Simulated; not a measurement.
## Single-point calculation of InAs (part 2 of 2)

Continued. System: InAs (slab, 12 atoms in the cell). Method: DFT PBE, scalar-relativistic, plane waves, PAW, no spin polarisation; cutoff 420 eV, 8×6×1 k-mesh, Gaussian smearing of 0.1 eV. The structure derives from an entry of the Crystallography Open Database. It belongs to a series of runs on one base structure; here: (1 1 0) slab cut from the bulk.

Geometry of the input (Å; fractional positions):
```
4.3747  0.0000  0.0000
0.0000  6.1868  0.0000
0.0000  0.0000  25.9367
In 0.5000  0.5000  0.2892
As 0.0000  0.2500  0.2892
In 0.0000  0.0000  0.3735
As 0.5000  0.7500  0.3735
In 0.5000  0.5000  0.4578
As 0.0000  0.2500  0.4578
In 0.0000  0.0000  0.5422
As 0.5000  0.7500  0.5422
In 0.5000  0.5000  0.6265
As 0.0000  0.2500  0.6265
In 0.0000  0.0000  0.7108
As 0.5000  0.7500  0.7108
```

### Output, continued
```
  k-point 0: bands = ["-33.7542", "-33.7542", "-33.7455", "-33.7454", "-33.7446", "-33.7446", "-33.7301", "-33.7301", "-33.7266", "-33.7265", "-33.6594", "-33.6592", "-33.6554", "-33.6554", "-33.6517", "-33.6515", "-33.6453", "-33.6453", "-33.6451", "-33.6451", "-33.3445", "-33.3444", "-33.3431", "-33.3430", "-33.2583", "-33.2583", "-33.2425", "-33.2425", "-33.2199", "-33.2198", "-13.2193", "-13.2183", "-13.2026", "-13.2025", "-13.1484", "-13.1393", "-13.1393", "-13.1086", "-13.0854", "-13.0672", "-13.0585", "-13.0291", "-13.0277", "-13.0232", "-13.0177", "-12.9967", "-12.9772", "-12.9763", "-12.9633", "-12.9467", "-12.9450", "-12.9448", "-12.9441", "-12.9398", "-12.9073", "-12.9071", "-12.8618", "-12.8611", "-12.8530", "-12.8524", "-10.0540", "-9.6483", "-9.0726", "-8.5777", "-8.3538", "-8.3263", "-4.2363", "-4.0116", "-3.5920", "-2.7393", "-1.4829", "-1.4552", "-1.4459", "-0.8503", "-0.7134", "-0.3881", "-0.3382", "-0.0700", "0.1935", "0.5229", "0.7221", "1.0751", "1.1760", "1.2239", "1.5547", "2.0910", "2.9971", "3.1884", "3.5055", "3.5325", "3.8154", "4.1450", "4.3329", "5.0496", "5.2526", "5.2820", "5.5872", "5.7097", "5.7099", "5.7653", "6.0635"]
  k-point 1: bands = ["-33.7542", "-33.7542", "-33.7455", "-33.7454", "-33.7446", "-33.7446", "-33.7301", "-33.7301", "-33.7266", "-33.7265", "-33.6594", "-33.6592", "-33.6554", "-33.6554", "-33.6517", "-33.6515", "-33.6453", "-33.6453", "-33.6451", "-33.6451", "-33.3445", "-33.3444", "-33.3431", "-33.3430", "-33.2583", "-33.2583", "-33.2425", "-33.2425", "-33.2199", "-33.2198", "-13.2176", "-13.2169", "-13.2031", "-13.2030", "-13.1437", "-13.1393", "-13.1393", "-13.1085", "-13.0850", "-13.0672", "-13.0570", "-13.0283", "-13.0277", "-13.0246", "-13.0221", "-12.9989", "-12.9794", "-12.9787", "-12.9630", "-12.9492", "-12.9455", "-12.9443", "-12.9437", "-12.9411", "-12.9074", "-12.9068", "-12.8614", "-12.8609", "-12.8528", "-12.8522", "-9.9732", "-9.5829", "-9.0440", "-8.6550", "-8.4539", "-8.4179", "-4.0316", "-3.9414", "-3.6777", "-2.9763", "-1.8445", "-1.2346", "-1.1879", "-0.7684", "-0.6221", "-0.4771", "-0.2652", "-0.0584", "0.2291", "0.6925", "0.8252", "0.9623", "1.0306", "1.2373", "1.8291", "1.9373", "2.7757", "3.1847", "3.3070", "3.5158", "3.7907", "3.9180", "4.3539", "5.1450", "5.4978", "5.5474", "5.6135", "5.7492", "5.7941", "5.8060", "6.0181"]
  k-point 2: bands = ["-33.7542", "-33.7542", "-33.7455", "-33.7454", "-33.7446", "-33.7446", "-33.7301", "-33.7301", "-33.7265", "-33.7265", "-33.6594", "-33.6593", "-33.6554", "-33.6554", "-33.6516", "-33.6516", "-33.6453", "-33.6453", "-33.6451", "-33.6451", "-33.3445", "-33.3444", "-33.3431", "-33.3430", "-33.2583", "-33.2583", "-33.2425", "-33.2425", "-33.2199", "-33.2198", "-13.2139", "-13.2138", "-13.2043", "-13.2043", "-13.1394", "-13.1394", "-13.1309", "-13.1096", "-13.0832", "-13.0695", "-13.0537", "-13.0399", "-13.0275", "-13.0275", "-13.0178", "-13.0043", "-12.9837", "-12.9830", "-12.9621", "-12.9548", "-12.9458", "-12.9440", "-12.9437", "-12.9433", "-12.9075", "-12.9061", "-12.8607", "-12.8605", "-12.8523", "-12.8519", "-9.7414", "-9.4036", "-9.0042", "-8.9660", "-8.6117", "-8.5702", "-3.9037", "-3.8068", "-3.3730", "-3.2715", "-2.4504", "-1.6318", "-0.6844", "-0.5501", "-0.3573", "-0.0598", "-0.0162", "0.3099", "0.3334", "0.5192", "0.6794", "0.6939", "0.9992", "1.0345", "1.8274", "1.8753", "2.7631", "2.8493", "3.4235", "3.4617", "3.6519", "3.8208", "4.4872", "4.8348", "5.4937", "5.6471", "5.9188", "6.0343", "6.0529", "6.0635", "6.2766"]
  k-point 19: bands = ["-33.7541", "-33.7540", "-33.7455", "-33.7455", "-33.7446", "-33.7446", "-33.7303", "-33.7302", "-33.7263", "-33.7263", "-33.6592", "-33.6592", "-33.6555", "-33.6555", "-33.6515", "-33.6515", "-33.6452", "-33.6452", "-33.6451", "-33.6451", "-33.3442", "-33.3442", "-33.3432", "-33.3431", "-33.2583", "-33.2582", "-33.2426", "-33.2426", "-33.2198", "-33.2197", "-13.2127", "-13.2127", "-13.2003", "-13.2003", "-13.1713", "-13.1713", "-13.1376", "-13.1376", "-13.0787", "-13.0787", "-13.0515", "-13.0515", "-13.0184", "-13.0184", "-13.0040", "-13.0040", "-12.9669", "-12.9668", "-12.9577", "-12.9577", "-12.9413", "-12.9413", "-12.9332", "-12.9332", "-12.9219", "-12.9218", "-12.8726", "-12.8726", "-12.8375", "-12.8374", "-8.8528", "-8.8528", "-8.6057", "-8.6057", "-8.0927", "-8.0927", "-4.1368", "-4.1367", "-4.0578", "-4.0577", "-3.8672", "-3.8672", "-1.3391", "-1.3391", "-1.1670", "-1.1670", "-0.5843", "-0.5843", "-0.3407", "-0.3407", "0.1989", "0.1989", "0.8167", "0.8167", "1.7665", "1.7665", "3.3425", "3.3425", "4.4059", "4.4059", "5.2254", "5.2255", "5.5037", "5.5037", "5.7076", "5.7076", "5.9496", "5.9496", "6.2175", "6.2175", "6.7291"]
```

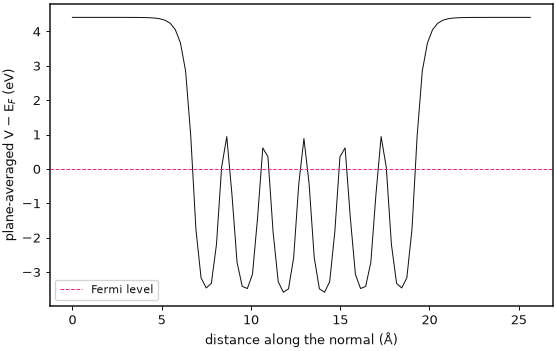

Fig. 1: Plane average of the electrostatic potential energy of an electron across the cell, from the Fermi level. The vacuum level lies 4.41 eV above the Fermi level.

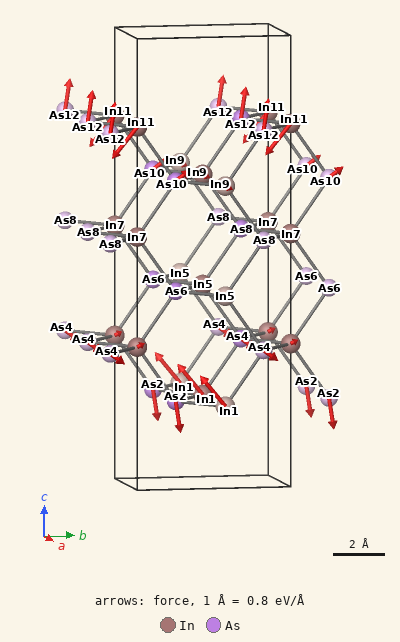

Fig. 2: Forces on the atoms as red arrows (ball-and-stick view of the cell of the calculation, with the vacuum cut short, seen slightly off an axis; neighbours outside the cell are drawn fainter; atoms are numbered from 1 in the order of the input). The largest act on In1, In11 (1.29 eV/Å); As2, As12 (1.03 eV/Å); As4, As10 (0.59 eV/Å). The geometry is not a stationary point of this energy.

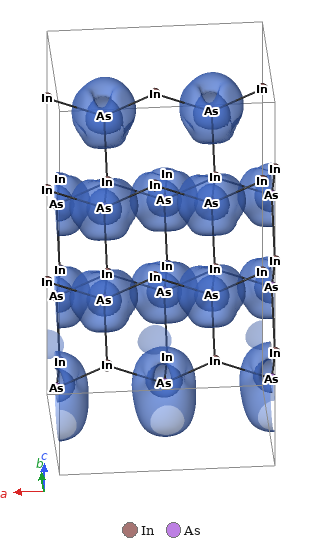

Fig. 3: Isosurface of the ELF at 0.6 (blue), seen at an oblique angle. Core shells and regions of very low density are left out. Sticks mark near contacts. Along the contacts the grid gives the following. In–As (2.68 Å): the ELF peaks at about 0.75 between the atoms. In a PAW calculation such maps are meaningful between the atoms, not at the nuclei.

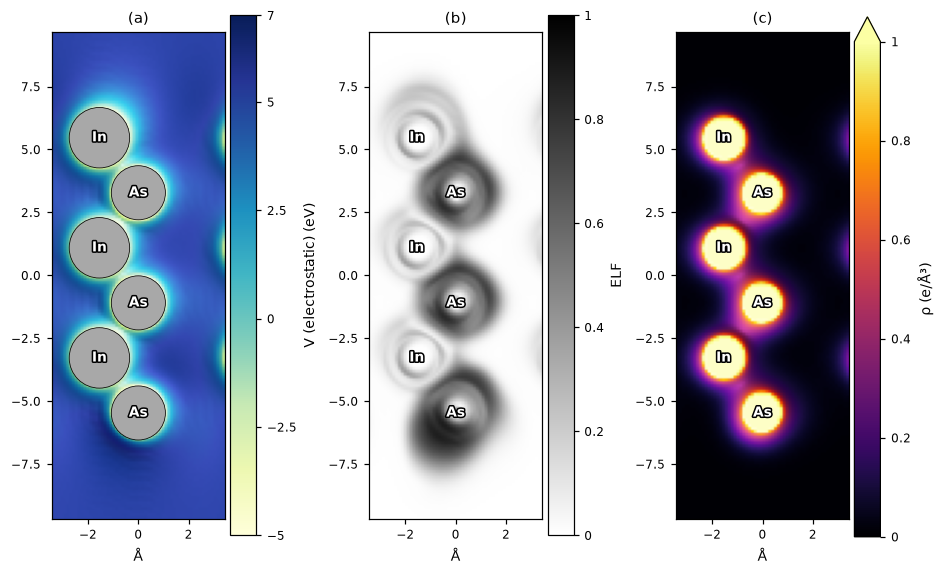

Fig. 4: (a) electrostatic potential (local pseudopotential plus Hartree) felt by an electron; (b) ELF; (c) valence electron density on the (100) plane of the calculation cell, a cut from vacuum to vacuum. Grey discs, where drawn, cover atomic cores. In–As (2.68 Å): ρ at the midpoint is about 0.36 e/Å³; the ELF is about 0.50 at the midpoint. The density dies away to nearly zero in the vacuum.

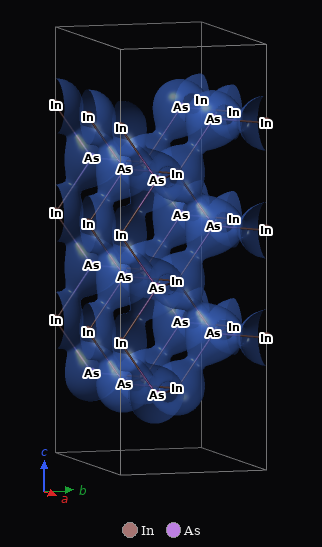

Fig. 5: Isosurface of the valence pseudo-density at 0.3 e/Å³ (blue), seen slightly off an axis. Sticks mark near contacts. At this value the density is joined into sheets; it holds about 85 % of the electrons treated as valence (semicore included). On the grid the lowest density along these lines, outside the cores, is 0.37 e/Å³ (In–As, 2.68 Å).

### Key numbers

```json
{"quantity": "outcome", "value": "converged"}
{"quantity": "electrons treated", "value": "168"}
{"quantity": "free energy", "value": "−62724.1037 eV"}
{"quantity": "vacuum level above the Fermi level, top face", "value": "4.41 eV"}
{"quantity": "vacuum level above the Fermi level, bottom face", "value": "4.41 eV"}
{"quantity": "Fermi energy", "value": "1.416 eV"}
{"quantity": "gap on the k-point mesh", "value": "0.32 eV"}
{"quantity": "vacuum level above the Fermi level (upper face)", "value": "4.41 eV"}
{"quantity": "largest force (length of the vector)", "value": "1.293 eV/Å"}
{"quantity": "hardware", "value": "1 thread of Intel Xeon @ 2.50GHz (Skylake/Cascade Lake), 192 GiB of memory available, shared host"}
{"quantity": "wall time", "value": "4 min"}
{"quantity": "peak memory", "value": "1.4 GiB"}
```

Warnings of the run: the exchange-correlation potential is rough where the density is thin.
